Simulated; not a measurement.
**Run report: Cu, geometry relaxation (part 2 of 2)**

Continued. System: Cu (1 atom in the cell). Method: DFT PBE, scalar-relativistic, plane waves, PAW, no spin polarisation; cutoff 420 eV, 20×20×20 k-mesh, Gaussian smearing of 0.1 eV. The structure derives from a Materials Project entry.

Geometry of the input (Å; fractional positions):
```
0.0000  1.7887  1.7887
1.7887  0.0000  1.7887
1.7887  1.7887  0.0000
Cu 0.0000  0.0000  0.0000
```

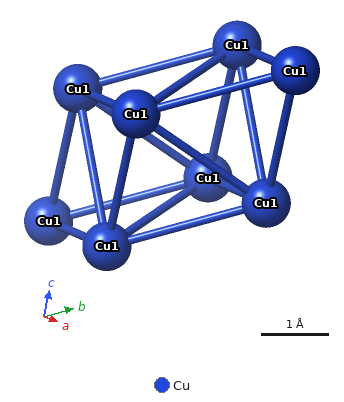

The geometry at step 3 of the log (ball-and-stick view of the cell of the calculation, seen slightly off an axis; atoms are numbered from 1 in the order of the input).

What the program printed, continued:
```
SCF iter   1: F=—  HF=-6625.175850 eV  |F-HF|=—  |Δ(HF+E_count)|=         —  Δρ=1.42e-4  dr2=1.54e-6  ethr=8.03e-9  ⟨swp⟩=1.7  Hψ=21079  notcnv=0
preconditioner: auto → none  [metal: Δε(μ)=0.064 eV  Ē_g=16.899 eV  σ=0.100 eV  W_gap=0.33  n_scr=0 (ndim 8)  ℏωp=35.6 eV  f_vac=0.000  D(μ)=0.27/eV (n_scr^D=0)]
SCF iter   2: F=—  HF=-6625.175849 eV  |F-HF|=—  |Δ(HF+E_count)|=   1.17e-6  Δρ=1.10e-5  dr2=9.36e-9  ethr=8.03e-9  ⟨swp⟩=2.2  Hψ=4877  notcnv=0
iter 3 did not close the SCF: its close was put off for the readings that it lacked (scf_convergence_deferred on its scf_iter line)
SCF iter   3: F=-6625.175849 eV  HF=-6625.175849 eV  |F-HF|=3.77e-9  |Δ(HF+E_count)|=   1.20e-8  Δρ=7.75e-6  dr2=6.07e-9  ethr=4.93e-11  ⟨swp⟩=2.5  Hψ=5883  notcnv=0
iter 4 did not close the SCF: its close was put off for the readings that it lacked (scf_convergence_deferred on its scf_iter line)
SCF iter   4: F=-6625.175849 eV  HF=-6625.175849 eV  |F-HF|=5.09e-11  |Δ(HF+E_count)|=   1.58e-9  Δρ=8.56e-7  dr2=2.18e-11  ethr=3.20e-11  ⟨swp⟩=2.1  Hψ=4993  notcnv=0
iter 5 did not close the SCF: its close was put off for the readings that it lacked (scf_convergence_deferred on its scf_iter line)
SCF iter   5: F=-6625.175849 eV  HF=-6625.175849 eV  |F-HF|=0.00e0  |Δ(HF+E_count)|=  6.82e-11  Δρ=4.02e-8  dr2=1.60e-13  ethr=1.00e-12  ⟨swp⟩=1.1  Hψ=3631  notcnv=0
SCF iter   6: F=-6625.175849 eV  HF=-6625.175849 eV  |F-HF|=9.09e-13  |Δ(HF+E_count)|=  9.09e-13  Δρ=3.11e-9  dr2=2.27e-16  ethr=1.00e-12  ⟨swp⟩=3.1  Hψ=12846  notcnv=0
SCF 6 converged in 6 iterations: F = -6625.175849 eV  dr2 = 2.27e-16
relax step   6: F+E_penalty+E_count = -6625.17584875 eV  Δ(F+E_penalty+E_count) = -4.164e-6 eV  max|allowed force component| = 0.000e0 eV/Å  Δτ_max = 0.0000 Å  P = -0.000 GPa  Ω = 11.956 Å³  energy of the carried Pulay correction = +3.424e-6 eV  (6 SCF iters, accepted)
iter 1 solved again at ethr=2.59e-10 eV; its pass at ethr=3.10e-3 eV (dr2=4.93e-8 eV) is discarded
SCF iter   1: F=—  HF=-6625.175850 eV  |F-HF|=—  |Δ(HF+E_count)|=         —  Δρ=3.41e-7  dr2=7.84e-12  ethr=2.59e-10  ⟨swp⟩=4.1  Hψ=30999  notcnv=0
preconditioner: auto → none  [metal: Δε(μ)=0.064 eV  Ē_g=16.900 eV  σ=0.100 eV  W_gap=0.33  n_scr=0 (ndim 8)  ℏωp=35.6 eV  f_vac=0.000  D(μ)=0.27/eV (n_scr^D=0)]
iter 2 did not close the SCF: its close was put off for the readings that it lacked (scf_convergence_deferred on its scf_iter line)
SCF iter   2: F=-6625.175849 eV  HF=-6625.175849 eV  |F-HF|=7.28e-12  |Δ(HF+E_count)|=   8.52e-7  Δρ=3.42e-7  dr2=7.69e-12  ethr=1.00e-12  ⟨swp⟩=1.9  Hψ=4492  notcnv=0
iter 3 did not close the SCF: its close was put off for the readings that it lacked (scf_convergence_deferred on its scf_iter line)
SCF iter   3: F=-6625.175849 eV  HF=-6625.175849 eV  |F-HF|=0.00e0  |Δ(HF+E_count)|=  1.82e-12  Δρ=1.60e-7  dr2=1.72e-12  ethr=1.00e-12  ⟨swp⟩=1.0  Hψ=3584  notcnv=0
iter 4 did not close the SCF: its close was put off for the readings that it lacked (scf_convergence_deferred on its scf_iter line)
SCF iter   4: F=-6625.175849 eV  HF=-6625.175849 eV  |F-HF|=9.09e-13  |Δ(HF+E_count)|=    0.00e0  Δρ=9.74e-8  dr2=6.40e-13  ethr=1.00e-12  ⟨swp⟩=1.0  Hψ=3584  notcnv=0
iter 5 did not close the SCF: its close was put off for the readings that it lacked (scf_convergence_deferred on its scf_iter line)
SCF iter   5: F=-6625.175849 eV  HF=-6625.175849 eV  |F-HF|=9.09e-13  |Δ(HF+E_count)|=  9.09e-13  Δρ=6.00e-8  dr2=2.43e-13  ethr=1.00e-12  ⟨swp⟩=1.0  Hψ=3584  notcnv=0
SCF iter   6: F=-6625.175849 eV  HF=-6625.175849 eV  |F-HF|=9.09e-13  |Δ(HF+E_count)|=    0.00e0  Δρ=3.48e-8  dr2=8.14e-14  ethr=1.00e-12  ⟨swp⟩=2.5  Hψ=11112  notcnv=0
SCF 7 converged in 6 iterations: F = -6625.175849 eV  dr2 = 8.14e-14
relax step   7: F+E_penalty+E_count = -6625.17584875 eV  Δ(F+E_penalty+E_count) = +0.000e0 eV  max|allowed force component| = 0.000e0 eV/Å  Δτ_max = 0.0000 Å  P = -0.001 GPa  Ω = 11.956 Å³  stress off target by 7.84e-4 GPa  SCF on the basis re-selected at this cell (its energy is not comparable with the rows above)  (6 SCF iters)
```

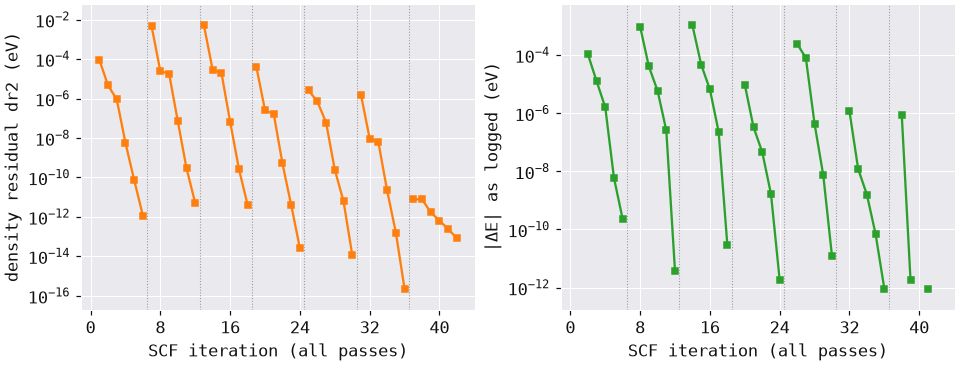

Convergence of the self-consistent field: density residual dr2 and size of the energy change against the SCF iteration. The dotted lines part the SCF passes of the relaxation: geometry steps, rejected trials and re-solves on a re-selected basis. The 7 passes take 6 iterations each, 42 in all.

```
basis re-selected at this cell: Δ(F+E_penalty+E_count) = +0.000e0 eV, ΔP = -0.001 GPa vs the last step (what re-selecting the basis moved, of the pressure what is left beyond the Pulay correction that the steps carried, after the strain that the cell walked since its last selection, with what the two solves' SCF thresholds leave and, on support functions, any second-order correction that the steps lacked; it is no measure of the basis error at this ecutwfc). This SCF's stress stands 7.84e-4 GPa from its target on what of the cell is left free (relax.cell.stress_tol is 5.00e-2 GPa) and its largest allowed force component is 0.00e0 eV/Å (relax.f_tol is 5.00e-3 eV/Å): within both
SCF converged after 6 iterations
Free energy (F): -6625.175849 eV
Harris-Foulkes:  -6625.175849 eV  (|F-HF|=9.09e-13)
Internal energy: -6625.174485 eV  (E = F + TS)
E sigma→0 (E₀):  -6625.175167 eV
Entropy (-TS):   -0.001364 eV (-1.364 meV/atom)
Fermi energy:    16.481943 eV
--- Per-component energies (eV) ---
  E_band       = -363.658037
  E_kinetic    = 299.801326
  E_local      = -4072.972784  (includes V_loc(G=0)·N_el)
  E_nonlocal   = 389.923555
  E_hartree    = 1793.549433
  E_xc         = -89.481678
  E_vxc        = -115.469006  (∫ρ·V_xc dr)
  E_paw        = -1662.984260  (= ΣΔE_a)
  E_vpaw       = -452.040262  (= ΣTr[D̂ρ^β])
  E_aug_tail   = 0.000244  (compensation charges beyond the density's cutoff)
  E_ewald      = -3283.010321
  E_smearing   = -0.001364  (= −TS)
  E_closure    = 0.000000  (closes the sum)
  Σ components = -6625.175849   (vs F -6625.175849, Δ=0.00e0)
--- Forces (eV/Å), atoms counted from 1 ---
  atom   1  Cu     0.00000000    -0.00000000    -0.00000000
  max |Σ_I F_I| component: 3.94e-30 eV/Å
--- Stress (GPa, compression-positive) ---
       -0.000784       0.000000       0.000000
        0.000000      -0.000784      -0.000000
        0.000000      -0.000000      -0.000784
  P = ⅓ Tr σ = -0.0008 GPa (-0.008 kbar)
--- Band table (eV; the first three rows and the last of 256) ---
  k-point 0: bands = ["-96.0381", "-53.3530", "-53.3530", "-53.3530", "7.1886", "13.5424", "13.5424", "13.5424", "14.3600", "14.3600", "39.0127", "41.4192", "41.4192", "41.4192"]
  k-point 1: bands = ["-96.0377", "-53.3555", "-53.3534", "-53.3534", "7.2792", "13.5231", "13.5598", "13.5598", "14.3531", "14.3531", "38.4833", "40.2452", "41.1163", "41.1163"]
  k-point 2: bands = ["-96.0368", "-53.3627", "-53.3544", "-53.3544", "7.5484", "13.4694", "13.6063", "13.6063", "14.3376", "14.3376", "36.3979", "39.6822", "40.5283", "40.5283"]
  k-point 255: bands = ["-96.0208", "-53.4213", "-53.4213", "-53.3928", "12.4341", "13.0341", "13.0341", "14.3177", "15.0683", "22.6386", "22.6386", "24.7476", "25.1419", "44.4828"]
--- Relaxed structure (5 steps of the walk, 5 accepted, 2 SCFs on fresh bases) ---
  F+E_penalty+E_count = -6625.17584875 eV   max|allowed force component| = 0.000e0 eV/Å   (the final SCF, on the basis selected at the relaxed cell)
  cell:  # Å, volume = 11.9561 Å³
    - [-2.7347801380730647e-34, 1.8149014085559712, 1.8149014085559712]
    - [1.8149014085559712, 3.144784224476593e-35, 1.8149014085559712]
    - [1.8149014085559712, 1.8149014085559712, 2.683031836071584e-34]
  atoms:
    - { symbol: Cu, position: [0.0, 0.0, 0.0] }
```

Trajectory as extended XYZ (Å, eV, eV/Å), 7 frames, from step=1 to step=7:
```
1
Lattice="0.0000 1.7887 1.7887 1.7887 0.0000 1.7887 1.7887 1.7887 0.0000" Properties=species:S:1:pos:R:3:forces:R:3 step=1 energy=-6625.16542 pressure_GPa=6.85
Cu    0.0000    0.0000    0.0000    0.0000   0.0000   0.0000
1
Lattice="0.0000 1.8011 1.8011 1.8011 0.0000 1.8011 1.8011 1.8011 0.0000" Properties=species:S:1:pos:R:3:forces:R:3 step=2 energy=-6625.17283 pressure_GPa=3.45
Cu    0.0000    0.0000    0.0000    0.0000   0.0000   0.0000
1
Lattice="0.0000 1.8139 1.8139 1.8139 0.0000 1.8139 1.8139 1.8139 0.0000" Properties=species:S:1:pos:R:3:forces:R:3 step=3 energy=-6625.17550 pressure_GPa=0.27
Cu    0.0000    0.0000    0.0000    0.0000   0.0000   0.0000
1
Lattice="0.0000 1.8151 1.8151 1.8151 0.0000 1.8151 1.8151 1.8151 0.0000" Properties=species:S:1:pos:R:3:forces:R:3 step=4 energy=-6625.17550 pressure_GPa=-0.00
Cu    0.0000    0.0000    0.0000    0.0000   0.0000   0.0000
1
Lattice="0.0000 1.8151 1.8151 1.8151 0.0000 1.8151 1.8151 1.8151 0.0000" Properties=species:S:1:pos:R:3:forces:R:3 step=5 energy=-6625.17584 pressure_GPa=-0.05
Cu    0.0000    0.0000    0.0000    0.0000   0.0000   0.0000
1
Lattice="0.0000 1.8149 1.8149 1.8149 0.0000 1.8149 1.8149 1.8149 0.0000" Properties=species:S:1:pos:R:3:forces:R:3 step=6 energy=-6625.17585 pressure_GPa=-0.00
Cu    0.0000    0.0000    0.0000    0.0000   0.0000   0.0000
1
Lattice="0.0000 1.8149 1.8149 1.8149 0.0000 1.8149 1.8149 1.8149 0.0000" Properties=species:S:1:pos:R:3:forces:R:3 step=7 energy=-6625.17585 pressure_GPa=-0.00
Cu    0.0000    0.0000    0.0000    0.0000   0.0000   0.0000
```

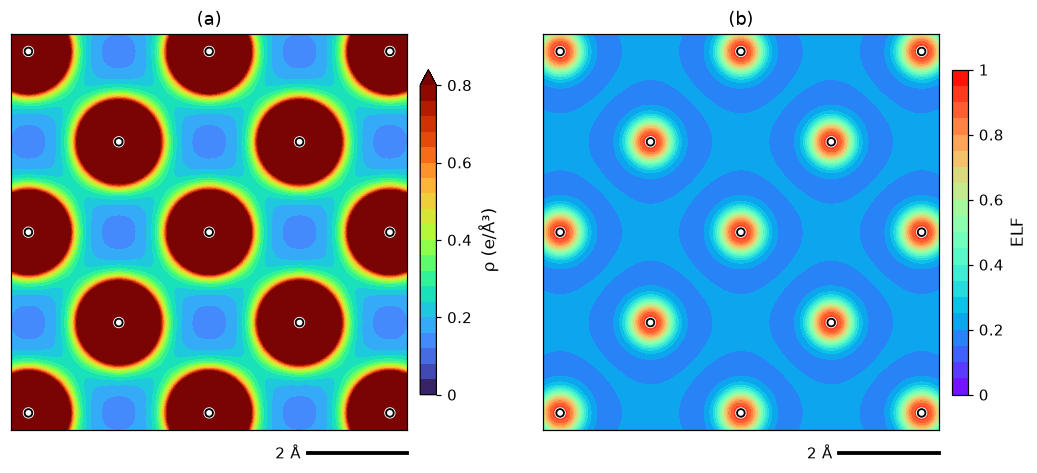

(a) valence pseudo-density; (b) ELF on the (100) plane of the conventional cell. Circles mark the nuclei in the plane (Cu). The plane passes through Cu nuclei. Cu–Cu (2.57 Å): ρ is about 0.26 e/Å³ halfway; the ELF is about 0.20 at the midpoint (no shared electron pair). Away from the nuclei the density in this plane falls to 0.14 e/Å³ at its lowest. The strong features right at Cu lie inside the PAW spheres (semicore, d or f shells) and say nothing about bonding. The plotted fields are those of the smooth pseudo-waves, so they aren't physical inside the PAW spheres.

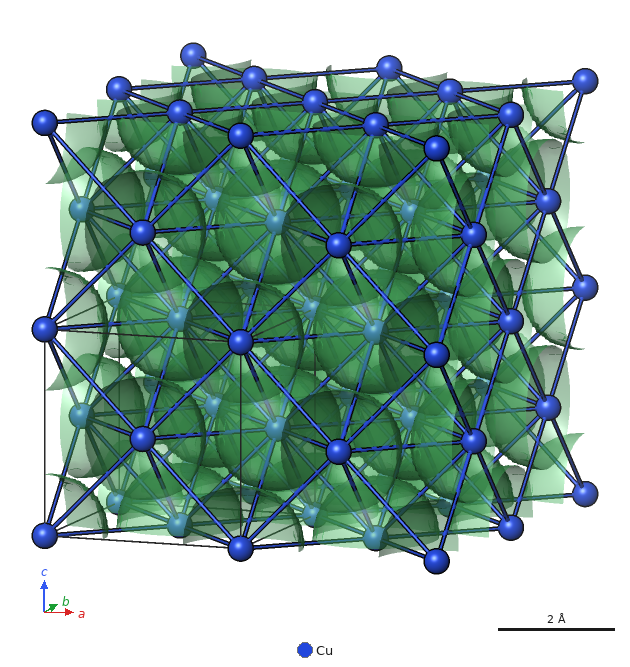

Isosurface of the valence charge density (pseudo) at 0.3 e/Å³ (green), seen slightly off an axis. Sticks mark near contacts. The outline is the cell set on symmetry axes. At this value the density breaks into separate islands; it holds about 90 % of the electrons treated as valence (semicore included). It is pinched off along the Cu–Cu (2.57 Å) contacts. On the grid the lowest density along these lines, outside the cores, is 0.26 e/Å³ (Cu–Cu, 2.57 Å).

The PBE cell relaxation behind this took 6.5 s on 4 threads of Intel Xeon at 2.7 GHz, with a peak memory of 0.38 GiB. The command was `dft run input.yaml --threads 4 --pin off --max-ram 8192MiB --backend cpu --events-out ev --progress --plain --runs-dir out`. The host was shared with other jobs. The program was a development build.
